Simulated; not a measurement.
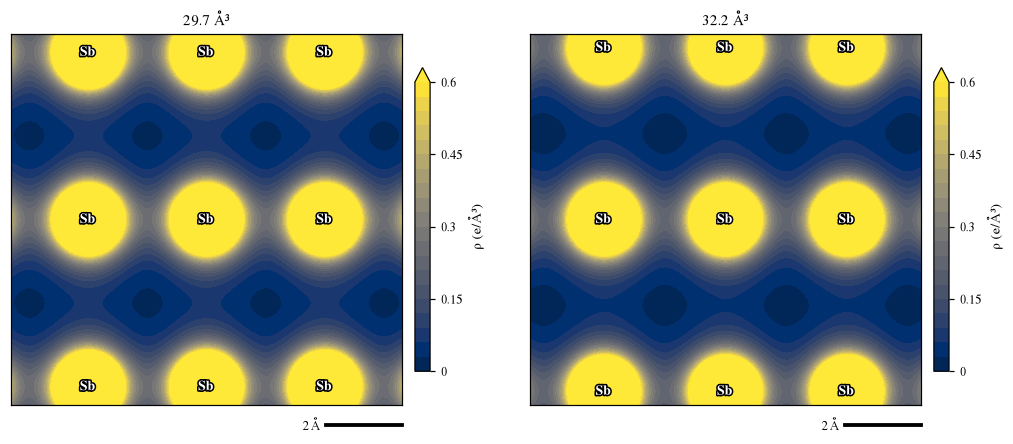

Sb. The valence charge density (pseudo) of cells scaled evenly to different volumes (given per atom above each panel), on the (110) plane of each (indices in the axes of the cell below), at one length scale and on one colour scale.

Theory: Kohn-Sham DFT of a periodic cell, PBE0, built-in PAW.

The density is the valence pseudo-density of a PAW calculation; it isn't the true density close to the nuclei.

The largest cell:

```
CELL_PARAMETERS angstrom
3.18093 0.00000 0.00000
0.00000 3.18093 0.00000
0.00000 0.00000 3.18093
ATOMIC_POSITIONS crystal
Sb 0.00000 0.00000 0.00000
```

| volume (Å³/atom) | Sb–Sb contact in the plane (Å) | ρ at its midpoint (e/Å³) | pressure (GPa) | 
| --- | --- | --- | --- |
| 29.66 | 3.095 | 0.259 | −2.8 | 
| 30.92 | 3.139 | ? | ? | 
| 32.19 | 3.181 | 0.229 | −6.4 | 

### Estimate the missing row, and compare with the calculation.

Over the known rows ln ρ falls by 1.43 per Å of Sb–Sb distance (the line through the two), which gives 0.243 e/Å³ at 3.139 Å; the calculation gives 0.244 e/Å³. For the pressure, a straight line in volume between the neighbouring rows gives −4.6 GPa; the calculation gives −4.8.

Cost: 3 timed runs behind this (PBE0 single point) needed 14 to 17 s of wall time each, on 2 threads of Intel Xeon at 2.5 GHz (Skylake/Cascade Lake). Launch command: `dft run input.yaml --threads 2 --pin off --max-ram 5632MiB --backend cpu --events-out ev --progress --plain --runs-dir out`. The hosts were shared, so the times are rough. The program was a development build.
